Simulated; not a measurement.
Geometry relaxation of Sb$_{8}$Te$_{12}$N$_{2}$O (part 1 of 4)

Sb$_{8}$Te$_{12}$N$_{2}$O (slab, 23 atoms in the cell), computed with DFT PBE+D3(BJ), scalar-relativistic, plane waves, PAW, no spin polarisation.

The structure derives from an entry of the Crystallography Open Database. The input holds or restrains some coordinates. It belongs to a series of runs on one base structure; here: 1 N2O a cell, flat, over a hollow Te-Te-Te site.

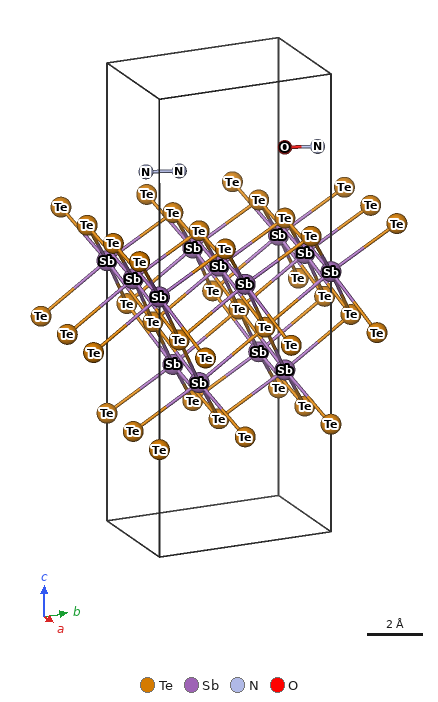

The structure as given in the input (ball-and-stick view of the cell of the calculation, with the vacuum cut short, seen slightly off an axis; bonded neighbours outside the cell are drawn too).

Input:
```yaml
crystal:
  lattice:
    - [8.5462928817, 0.0, 0.0]
    - [-4.2731464408, 7.4013067437, 0.0]
    - [0.0, 0.0, 25.3550854915]
  atoms:
    - { symbol: Te, position: [0.5, 0.5, 0.3155185575] }
    - { symbol: Te, position: [0.5, 0.0, 0.3155185575] }
    - { symbol: Te, position: [0.0, 0.5, 0.3155185575] }
    - { symbol: Te, position: [0.0, 0.0, 0.3155185575] }
    - { symbol: Sb, position: [0.6666666667, 0.3333333333, 0.3831921653] }
    - { symbol: Sb, position: [0.6666666667, 0.8333333333, 0.3831921653] }
    - { symbol: Sb, position: [0.1666666667, 0.3333333333, 0.3831921653] }
    - { symbol: Sb, position: [0.1666666667, 0.8333333333, 0.3831921653] }
    - { symbol: Te, position: [0.3333333333, 0.1666666667, 0.4604482944] }
    - { symbol: Te, position: [0.3333333333, 0.6666666667, 0.4604482944] }
    - { symbol: Te, position: [0.8333333333, 0.1666666667, 0.4604482944] }
    - { symbol: Te, position: [0.8333333333, 0.6666666667, 0.4604482944] }
    - { symbol: Sb, position: [0.5, 0.5, 0.5379261604] }
    - { symbol: Sb, position: [0.5, 0.0, 0.5379261604] }
    - { symbol: Sb, position: [0.0, 0.5, 0.5379261604] }
    - { symbol: Sb, position: [0.0, 0.0, 0.5379261604] }
    - { symbol: Te, position: [0.6666666667, 0.3333333333, 0.6044467711] }
    - { symbol: Te, position: [0.6666666667, 0.8333333333, 0.6044467711] }
    - { symbol: Te, position: [0.1666666667, 0.3333333333, 0.6044467711] }
    - { symbol: Te, position: [0.1666666667, 0.8333333333, 0.6044467711] }
    - { symbol: "N", position: [0.8333333333, 0.1666666667, 0.7065959041] }
    - { symbol: "N", position: [0.7414559438, 0.0008138303, 0.7065959041] }
    - { symbol: O, position: [0.6512214155, -0.162084814, 0.7065959041] }
basis:
  ecutwfc: 420
kpoints:
  mp_grid: { grid: [2, 2, 1] }
hamiltonian:
  xc: pbe
  dispersion: d3bj
scf:
  occupations: { method: gaussian, width: 0.05 }
output:
  forces: true
  eigenvalues: true
  write_density: true
  write_potential: true
  elf: true
  volumetric_format: npy
relax:
  adjacent_minimum: "off"
  f_tol: 0.04
  max_steps: 100
  constraints: [{ sites: [0, 1, 2, 3, 4, 5, 6, 7] }]
efield:
  axis: 3
  dipole_correction: true
  ramp_width: 0.04
```

Hardware: 4 threads of Intel Xeon @ 2.50GHz (Skylake/Cascade Lake), 189 GiB of memory available, shared host.

Launched with:
```bash
dft run input.yaml --threads 4 --pin off --max-ram 12288MiB --backend cpu --events-out ev --progress --plain --runs-dir out
```

Log:
```
Engine: dft, x86_64-unknown-linux-gnu
Pseudopotentials: kind: paw
Pseudopotential: Te, paw, valence charge 16, recommended cutoff 420 eV (normal), Te.paw
Pseudopotential: Sb, paw, valence charge 15, recommended cutoff 420 eV (normal), Sb.paw
Pseudopotential: N, paw, valence charge 5, recommended cutoff 420 eV (normal), N.paw
Pseudopotential: O, paw, valence charge 6, recommended cutoff 420 eV (normal), O.paw
Functional definition: PBE
  parameter kappa = 0.804
  parameter beta = 0.06672455060314922
  exchange = pbe_x(kappa = kappa, mu = beta*pi^2/3)
  correlation = pbe_c(beta = beta)
Crystal: 23 atoms, lattice volume = 1603.804 Å³
Basis set: ecut = 420 eV, 31327 PW (Γ), exchange–correlation on 120×120×360 points (8 copies of the dense FFT grid, shifted against one another)
Bands: 197, of which v1, the nominal top of the filled ones, is band 164 counted from 1 (163 counted from 0)
Symmetry: 1 space group operations
Space group: P1 (ITA 1), of the structure as read, at distance tolerance 1.2e-4 Å
k-points: 4
Non-local potential: Te, projectors of the file, l = 0: 2, l = 1: 2, l = 2: 2, l = 3: 2
Non-local potential: Sb, projectors of the file, l = 0: 2, l = 1: 2, l = 2: 2, l = 3: 2
Non-local potential: N, projectors of the file, l = 0: 2, l = 1: 2, l = 2: 1
Non-local potential: O, projectors of the file, l = 0: 2, l = 1: 2, l = 2: 1
PAW form: soft (Blöchl's): semilocal exchange-correlation on the pseudo side does not see the compensation charge
PAW one-centre angular grid: Te, 590 points (default); XC on 64 Gauss nodes
PAW one-centre angular grid: Sb, 590 points (default); XC on 64 Gauss nodes
PAW one-centre angular grid: N, 110 points (default); XC on 64 Gauss nodes
PAW one-centre angular grid: O, 110 points (default); XC on 64 Gauss nodes
Initial density: superposition of atomic densities (neutral atoms: chi_scale 0, normalization atom), corrected by the library's trained network
Initial wavefunctions: pseudopotential atomic-orbital guess
Functional: x = pbe(κ = 0.804, μ = 0.2195149727645171), c = pbe(β = 0.06672455060314922)
SCF iter   1: F=—  HF=-136977.184302 eV  |F-HF|=—  |Δ(HF+E_count)|=         —  Δρ=2.49e-3  dr2=4.49e-1  ethr=1.77e-3  p=-0.129 e·Å  D=-1.45e-2 V/Å  ΔV_dip=0.37 eV  dr2_dipole=1.03e-1  V_vac-E_F(+/−)=4.80/4.43 eV  ⟨swp⟩=8.2  Hψ=3360  notcnv=0  defer=37
efield: sawtooth ramp at fractional position 0.9911 (placed from the atoms, in the widest stretch of the axis that holds none; the zero of the levels goes with the place), width 0.0400; the density the first Hamiltonian is built on has a dipole p = -0.129 e·Å; the dipole correction subtracts the counter field D = -1.45e-2 V/Å, which shifts the + side's vacuum level by +0.37 eV against the − side's; the planar-averaged density in the ramp window peaks in size at 4.0e-6 e/Å³
preconditioner: auto → Resta (q_TF=auto, 2.094 Å⁻¹)  ε∞=2.6  [insulator: Δε(μ)=0.711 eV  Ē_g=8.234 eV  σ=0.050 eV  W_gap=1.00  n_scr=238 (ndim 8)  ℏωp=10.3 eV  f_vac=0.556  D(μ)=0.00/eV (n_scr^D=0)  ε∞_Penn≈2.6  vacuum switching on, ρ_ref=4.9e-3 e/Å³]
SCF iter   2: F=—  HF=-136977.266980 eV  |F-HF|=—  |Δ(HF+E_count)|=   8.27e-2  Δρ=3.03e-3  dr2=2.94e0  ethr=1.37e-4  p=0.187 e·Å  D=2.11e-2 V/Å  ΔV_dip=-0.53 eV  dr2_dipole=1.19e0  V_vac-E_F(+/−)=4.39/4.93 eV  ⟨swp⟩=3.0  Hψ=1224  notcnv=0  defer=102
SCF iter   3: F=—  HF=-136977.180813 eV  |F-HF|=—  |Δ(HF+E_count)|=   8.62e-2  Δρ=1.73e-3  dr2=1.47e0  ethr=1.37e-4  p=-0.094 e·Å  D=-1.06e-2 V/Å  ΔV_dip=0.27 eV  dr2_dipole=7.83e-1  V_vac-E_F(+/−)=4.72/4.45 eV  ⟨swp⟩=3.0  Hψ=880  notcnv=0  defer=102
SCF iter   4: F=—  HF=-136977.107068 eV  |F-HF|=—  |Δ(HF+E_count)|=   7.37e-2  Δρ=8.45e-4  dr2=2.03e-1  ethr=1.37e-4  p=0.009 e·Å  D=1.02e-3 V/Å  ΔV_dip=-0.03 eV  dr2_dipole=1.13e-1  V_vac-E_F(+/−)=4.53/4.56 eV  ⟨swp⟩=1.0  Hψ=908  notcnv=0  defer=102
SCF iter   5: F=—  HF=-136977.096155 eV  |F-HF|=—  |Δ(HF+E_count)|=   1.09e-2  Δρ=3.93e-4  dr2=6.97e-3  ethr=6.20e-5  p=0.077 e·Å  D=8.73e-3 V/Å  ΔV_dip=-0.22 eV  dr2_dipole=3.40e-3  V_vac-E_F(+/−)=4.41/4.63 eV  ⟨swp⟩=2.0  Hψ=745  notcnv=0  defer=102
SCF iter   6: F=—  HF=-136977.096035 eV  |F-HF|=—  |Δ(HF+E_count)|=   1.21e-4  Δρ=2.47e-4  dr2=1.06e-3  ethr=2.13e-6  p=0.103 e·Å  D=1.16e-2 V/Å  ΔV_dip=-0.29 eV  dr2_dipole=3.27e-6  V_vac-E_F(+/−)=4.36/4.65 eV  ⟨swp⟩=2.2  Hψ=1150  notcnv=0  defer=101
SCF iter   7: F=—  HF=-136977.096003 eV  |F-HF|=—  |Δ(HF+E_count)|=   3.17e-5  Δρ=1.09e-4  dr2=2.68e-4  ethr=3.22e-7  p=0.106 e·Å  D=1.19e-2 V/Å  ΔV_dip=-0.30 eV  dr2_dipole=9.95e-7  V_vac-E_F(+/−)=4.35/4.65 eV  ⟨swp⟩=3.0  Hψ=947  notcnv=0  defer=101
SCF iter   8: F=—  HF=-136977.096003 eV  |F-HF|=—  |Δ(HF+E_count)|=   2.04e-7  Δρ=5.85e-5  dr2=7.23e-5  ethr=8.18e-8  p=0.106 e·Å  D=1.20e-2 V/Å  ΔV_dip=-0.30 eV  dr2_dipole=7.81e-7  V_vac-E_F(+/−)=4.35/4.65 eV  ⟨swp⟩=3.0  Hψ=947  notcnv=0  defer=101
SCF iter   9: F=-136977.096009 eV  HF=-136977.096006 eV  |F-HF|=3.73e-6  |Δ(HF+E_count)|=   2.75e-6  Δρ=2.13e-5  dr2=7.01e-6  ethr=1.22e-8  p=0.106 e·Å  D=1.19e-2 V/Å  ΔV_dip=-0.30 eV  dr2_dipole=1.78e-7  V_vac-E_F(+/−)=4.35/4.65 eV  ⟨swp⟩=24.8  Hψ=8703  notcnv=0
SCF 1 converged in 9 iterations: F = -136977.096009 eV  dr2 = 7.01e-6
  Residual-converged pass: ⟨swp⟩=1.0  Hψ=804  notcnv=0  max |occ|·‖R‖ = 6.9e-9 eV (tolerance 1.0e-8 eV)  dr2=7.01e-6  dr2_onsite=3.22e-7  max |Δocc| = 1.0e-32
  greatest PAW one-centre occupation: 0.998 electrons in one spin orbital (limit 2), on the Te atom at site 17 (counted from 0), in its partial waves of l = 2
relax step   1: F+E_penalty+E_count = -136977.09600945 eV  Δ(F+E_penalty+E_count) = +0.000e0 eV  max|allowed force component| = 7.298e0 eV/Å  Δτ_max = 0.0000 Å  (9 SCF iters, dr2 threshold 4.00e-5 eV, accepted)
Initial density: handed on by an earlier stage of this run
Initial wavefunctions: those handed on with the density
iter 1 solved again at ethr=6.26e-5 eV; its pass at ethr=3.10e-3 eV (dr2=2.05e-1 eV) is discarded
SCF iter   1: F=—  HF=-136977.898758 eV  |F-HF|=—  |Δ(HF+E_count)|=         —  Δρ=5.68e-3  dr2=2.06e-1  ethr=6.26e-5  p=0.106 e·Å  D=1.19e-2 V/Å  ΔV_dip=-0.30 eV  dr2_dipole=1.44e-3  V_vac-E_F(+/−)=4.38/4.69 eV  ⟨swp⟩=2.0  Hψ=2598  notcnv=0  defer=99
efield: sawtooth ramp at fractional position 0.9911 (handed on by an earlier solve), width 0.0400; the density the first Hamiltonian is built on has a dipole p = 0.106 e·Å; the dipole correction subtracts the counter field D = 1.19e-2 V/Å, which shifts the + side's vacuum level by -0.30 eV against the − side's; the planar-averaged density in the ramp window peaks in size at 2.5e-6 e/Å³
preconditioner: auto → Resta (q_TF=auto, 2.094 Å⁻¹)  ε∞=2.5  [insulator: Δε(μ)=0.718 eV  Ē_g=8.295 eV  σ=0.050 eV  W_gap=1.00  n_scr=238 (ndim 8)  ℏωp=10.3 eV  f_vac=0.556  D(μ)=0.00/eV (n_scr^D=0)  ε∞_Penn≈2.5  vacuum switching on, ρ_ref=5.0e-3 e/Å³]
SCF iter   2: F=—  HF=-136977.856338 eV  |F-HF|=—  |Δ(HF+E_count)|=   4.24e-2  Δρ=2.55e-3  dr2=4.99e-2  ethr=6.26e-5  p=0.069 e·Å  D=7.75e-3 V/Å  ΔV_dip=-0.20 eV  dr2_dipole=5.94e-3  V_vac-E_F(+/−)=4.48/4.67 eV  ⟨swp⟩=2.0  Hψ=956  notcnv=0  defer=99
SCF iter   3: F=—  HF=-136977.874135 eV  |F-HF|=—  |Δ(HF+E_count)|=   1.78e-2  Δρ=1.39e-3  dr2=3.96e-1  ethr=1.52e-5  p=0.140 e·Å  D=1.58e-2 V/Å  ΔV_dip=-0.40 eV  dr2_dipole=1.91e-1  V_vac-E_F(+/−)=4.37/4.77 eV  ⟨swp⟩=2.2  Hψ=1115  notcnv=0  defer=100
SCF iter   4: F=—  HF=-136977.867229 eV  |F-HF|=—  |Δ(HF+E_count)|=   6.91e-3  Δρ=1.05e-3  dr2=2.54e-1  ethr=1.52e-5  p=0.021 e·Å  D=2.39e-3 V/Å  ΔV_dip=-0.06 eV  dr2_dipole=1.19e-1  V_vac-E_F(+/−)=4.55/4.61 eV  ⟨swp⟩=2.0  Hψ=916  notcnv=0  defer=100
SCF iter   5: F=—  HF=-136977.854797 eV  |F-HF|=—  |Δ(HF+E_count)|=   1.24e-2  Δρ=4.47e-4  dr2=3.73e-2  ethr=1.52e-5  p=0.054 e·Å  D=6.06e-3 V/Å  ΔV_dip=-0.15 eV  dr2_dipole=1.71e-2  V_vac-E_F(+/−)=4.51/4.66 eV  ⟨swp⟩=2.0  Hψ=1007  notcnv=0  defer=100
SCF iter   6: F=—  HF=-136977.853000 eV  |F-HF|=—  |Δ(HF+E_count)|=   1.80e-3  Δρ=1.71e-4  dr2=2.65e-3  ethr=1.14e-5  p=0.069 e·Å  D=7.74e-3 V/Å  ΔV_dip=-0.20 eV  dr2_dipole=8.26e-4  V_vac-E_F(+/−)=4.48/4.68 eV  ⟨swp⟩=2.0  Hψ=876  notcnv=0  defer=100
SCF iter   7: F=—  HF=-136977.852860 eV  |F-HF|=—  |Δ(HF+E_count)|=   1.40e-4  Δρ=4.48e-5  dr2=3.98e-5  ethr=8.07e-7  p=0.072 e·Å  D=8.18e-3 V/Å  ΔV_dip=-0.21 eV  dr2_dipole=6.19e-6  V_vac-E_F(+/−)=4.48/4.69 eV  ⟨swp⟩=2.0  Hψ=942  notcnv=0  defer=100
SCF iter   8: F=-136977.852866 eV  HF=-136977.852870 eV  |F-HF|=4.17e-6  |Δ(HF+E_count)|=   1.07e-5  Δρ=1.53e-5  dr2=6.82e-6  ethr=1.21e-8  p=0.073 e·Å  D=8.22e-3 V/Å  ΔV_dip=-0.21 eV  dr2_dipole=2.03e-7  V_vac-E_F(+/−)=4.48/4.69 eV  ⟨swp⟩=22.5  Hψ=8459  notcnv=0
SCF 2 converged in 8 iterations: F = -136977.852866 eV  dr2 = 6.82e-6
[... from here on the iterations of each SCF are left out, up to the last one ...]
relax step   2: F+E_penalty+E_count = -136977.85286633 eV  Δ(F+E_penalty+E_count) = -7.569e-1 eV  max|allowed force component| = 2.379e0 eV/Å  Δτ_max = 0.1950 Å  (8 SCF iters, dr2 threshold 1.00e-4 eV, accepted)
[... from here on the SCF iterations and repeated set-up lines of each step are left out, up to the last step ...]
SCF 3 converged in 7 iterations: F = -136978.015652 eV  dr2 = 2.23e-5
relax step   3: F+E_penalty+E_count = -136978.01565202 eV  Δ(F+E_penalty+E_count) = -1.628e-1 eV  max|allowed force component| = 7.501e-1 eV/Å  Δτ_max = 0.1947 Å  (7 SCF iters, dr2 threshold 1.00e-4 eV, accepted)
SCF 4 converged in 7 iterations: F = -136978.086385 eV  dr2 = 1.08e-5
relax step   4: F+E_penalty+E_count = -136978.08638549 eV  Δ(F+E_penalty+E_count) = -7.073e-2 eV  max|allowed force component| = 2.190e-1 eV/Å  Δτ_max = 0.1948 Å  (7 SCF iters, dr2 threshold 5.59e-5 eV, accepted)
SCF 5 converged in 9 iterations: F = -136978.132306 eV  dr2 = 4.70e-7
relax step   5: F+E_penalty+E_count = -136978.13230615 eV  Δ(F+E_penalty+E_count) = -4.592e-2 eV  max|allowed force component| = 1.220e-1 eV/Å  Δτ_max = 0.2000 Å  (9 SCF iters, dr2 threshold 4.09e-6 eV, accepted)
SCF 6 converged in 10 iterations: F = -136978.150698 eV  dr2 = 5.17e-8
relax step   6: F+E_penalty+E_count = -136978.15069781 eV  Δ(F+E_penalty+E_count) = -1.839e-2 eV  max|allowed force component| = 1.957e-1 eV/Å  Δτ_max = 0.2000 Å  (10 SCF iters, accepted)
SCF 7 converged in 8 iterations: F = -136978.159929 eV  dr2 = 5.38e-6
relax step   7: F+E_penalty+E_count = -136978.15992920 eV  Δ(F+E_penalty+E_count) = -9.231e-3 eV  max|allowed force component| = 1.013e-1 eV/Å  Δτ_max = 0.2000 Å  (8 SCF iters, dr2 threshold 1.19e-5 eV, accepted)
SCF 8 converged in 8 iterations: F = -136978.161542 eV  dr2 = 1.88e-6
relax step   8: F+E_penalty+E_count = -136978.16154203 eV  Δ(F+E_penalty+E_count) = -1.613e-3 eV  max|allowed force component| = 1.375e-2 eV/Å  Δτ_max = 0.0752 Å  (8 SCF iters, dr2 threshold 2.75e-6 eV, accepted)
SCF 9 converged in 5 iterations: F = -136978.161543 eV  dr2 = 8.55e-8
relax step   9: F+E_penalty+E_count = -136978.16154327 eV  Δ(F+E_penalty+E_count) = -1.240e-6 eV  max|allowed force component| = 1.423e-2 eV/Å  Δτ_max = 0.0000 Å  (5 SCF iters, accepted)
SCF 10 converged in 10 iterations: F = -136978.162167 eV  dr2 = 7.58e-8
relax step  10: F+E_penalty+E_count = -136978.16216750 eV  Δ(F+E_penalty+E_count) = -6.242e-4 eV  max|allowed force component| = 1.887e-1 eV/Å  Δτ_max = 0.1393 Å  (10 SCF iters, accepted)
SCF 11 converged in 6 iterations: F = -136978.162757 eV  dr2 = 1.28e-5
relax step  11: F+E_penalty+E_count = -136978.16275740 eV  Δ(F+E_penalty+E_count) = -5.899e-4 eV  max|allowed force component| = 1.052e-1 eV/Å  Δτ_max = 0.0370 Å  (6 SCF iters, dr2 threshold 3.56e-5 eV, accepted)
SCF 12 converged in 6 iterations: F = -136978.162987 eV  dr2 = 1.87e-6
relax step  12: F+E_penalty+E_count = -136978.16298741 eV  Δ(F+E_penalty+E_count) = -2.300e-4 eV  max|allowed force component| = 8.155e-3 eV/Å  Δτ_max = 0.0189 Å  (6 SCF iters, dr2 threshold 3.44e-6 eV, accepted)
SCF 13 converged in 5 iterations: F = -136978.162988 eV  dr2 = 2.10e-8
relax step  13: F+E_penalty+E_count = -136978.16298779 eV  Δ(F+E_penalty+E_count) = -3.811e-7 eV  max|allowed force component| = 8.191e-3 eV/Å  Δτ_max = 0.0000 Å  (5 SCF iters, accepted)
SCF 14 converged in 10 iterations: F = -136978.163644 eV  dr2 = 6.70e-8
relax step  14: F+E_penalty+E_count = -136978.16364438 eV  Δ(F+E_penalty+E_count) = -6.566e-4 eV  max|allowed force component| = 7.190e-2 eV/Å  Δτ_max = 0.1145 Å  (10 SCF iters, accepted)
SCF 15 converged in 9 iterations: F = -136978.163781 eV  dr2 = 1.14e-6
relax step  15: F+E_penalty+E_count = -136978.16378120 eV  Δ(F+E_penalty+E_count) = -1.368e-4 eV  max|allowed force component| = 3.029e-1 eV/Å  Δτ_max = 0.1951 Å  (9 SCF iters, dr2 threshold 5.17e-6 eV, accepted)
SCF 16 converged in 6 iterations: F = -136978.164554 eV  dr2 = 1.05e-5
relax step  16: F+E_penalty+E_count = -136978.16455404 eV  Δ(F+E_penalty+E_count) = -7.728e-4 eV  max|allowed force component| = 8.516e-2 eV/Å  Δτ_max = 0.0345 Å  (6 SCF iters, dr2 threshold 9.18e-5 eV, accepted)
SCF 17 converged in 9 iterations: F = -136978.164858 eV  dr2 = 1.83e-8
relax step  17: F+E_penalty+E_count = -136978.16485836 eV  Δ(F+E_penalty+E_count) = -3.043e-4 eV  max|allowed force component| = 4.090e-2 eV/Å  Δτ_max = 0.0327 Å  (9 SCF iters, accepted)
SCF 18 converged in 11 iterations: F = -136978.165430 eV  dr2 = 3.35e-9
relax step  18: F+E_penalty+E_count = -136978.16542976 eV  Δ(F+E_penalty+E_count) = -5.714e-4 eV  max|allowed force component| = 1.558e-1 eV/Å  Δτ_max = 0.1318 Å  (11 SCF iters, accepted)
SCF 19 converged in 8 iterations: F = -136978.165058 eV  dr2 = 4.78e-6
relax step  19: F+E_penalty+E_count = -136978.16505774 eV  Δ(F+E_penalty+E_count) = +3.720e-4 eV  max|allowed force component| = 4.656e-1 eV/Å  Δτ_max = 0.1643 Å  (8 SCF iters, dr2 threshold 5.60e-6 eV, rejected (line search))
SCF 20 converged in 10 iterations: F = -136978.165894 eV  dr2 = 1.06e-8
relax step  20: F+E_penalty+E_count = -136978.16589384 eV  Δ(F+E_penalty+E_count) = -4.641e-4 eV  max|allowed force component| = 7.408e-2 eV/Å  Δτ_max = 0.0311 Å  (10 SCF iters, accepted)
SCF 21 converged in 10 iterations: F = -136978.166666 eV  dr2 = 5.60e-8
relax step  21: F+E_penalty+E_count = -136978.16666590 eV  Δ(F+E_penalty+E_count) = -7.721e-4 eV  max|allowed force component| = 9.005e-2 eV/Å  Δτ_max = 0.0988 Å  (10 SCF iters, accepted)
SCF 22 converged in 9 iterations: F = -136978.166903 eV  dr2 = 5.26e-8
relax step  22: F+E_penalty+E_count = -136978.16690313 eV  Δ(F+E_penalty+E_count) = -2.372e-4 eV  max|allowed force component| = 3.339e-1 eV/Å  Δτ_max = 0.1446 Å  (9 SCF iters, dr2 threshold 1.83e-6 eV, accepted)
SCF 23 converged in 5 iterations: F = -136978.168207 eV  dr2 = 2.89e-5
relax step  23: F+E_penalty+E_count = -136978.16820658 eV  Δ(F+E_penalty+E_count) = -1.303e-3 eV  max|allowed force component| = 1.477e-1 eV/Å  Δτ_max = 0.0374 Å  (5 SCF iters, dr2 threshold 1.00e-4 eV, accepted)
SCF 24 converged in 8 iterations: F = -136978.169321 eV  dr2 = 1.38e-6
relax step  24: F+E_penalty+E_count = -136978.16932139 eV  Δ(F+E_penalty+E_count) = -1.115e-3 eV  max|allowed force component| = 7.037e-3 eV/Å  Δτ_max = 0.0709 Å  (8 SCF iters, dr2 threshold 4.26e-6 eV, accepted)
SCF 25 converged in 4 iterations: F = -136978.169322 eV  dr2 = 4.07e-8
relax step  25: F+E_penalty+E_count = -136978.16932247 eV  Δ(F+E_penalty+E_count) = -1.080e-6 eV  max|allowed force component| = 7.141e-3 eV/Å  Δτ_max = 0.0000 Å  (4 SCF iters, accepted)
SCF 26 converged in 10 iterations: F = -136978.170424 eV  dr2 = 9.36e-9
relax step  26: F+E_penalty+E_count = -136978.17042435 eV  Δ(F+E_penalty+E_count) = -1.102e-3 eV  max|allowed force component| = 3.910e-1 eV/Å  Δτ_max = 0.1955 Å  (10 SCF iters, accepted)
SCF 27 converged in 6 iterations: F = -136978.172144 eV  dr2 = 2.53e-6
relax step  27: F+E_penalty+E_count = -136978.17214363 eV  Δ(F+E_penalty+E_count) = -1.719e-3 eV  max|allowed force component| = 3.497e-1 eV/Å  Δτ_max = 0.1033 Å  (6 SCF iters, dr2 threshold 1.00e-4 eV, accepted)
SCF 28 converged in 6 iterations: F = -136978.174559 eV  dr2 = 2.51e-5
relax step  28: F+E_penalty+E_count = -136978.17455928 eV  Δ(F+E_penalty+E_count) = -2.416e-3 eV  max|allowed force component| = 2.315e-1 eV/Å  Δτ_max = 0.1000 Å  (6 SCF iters, dr2 threshold 9.78e-5 eV, accepted)
SCF 29 converged in 7 iterations: F = -136978.176991 eV  dr2 = 6.52e-6
```

Cost: the PBE+D3(BJ) relaxation behind this (23 atoms in its input) took 32 min of wall time on 4 threads of Intel Xeon at 2.5 GHz (Skylake/Cascade Lake). The machine was shared with other jobs. The program was a development build.
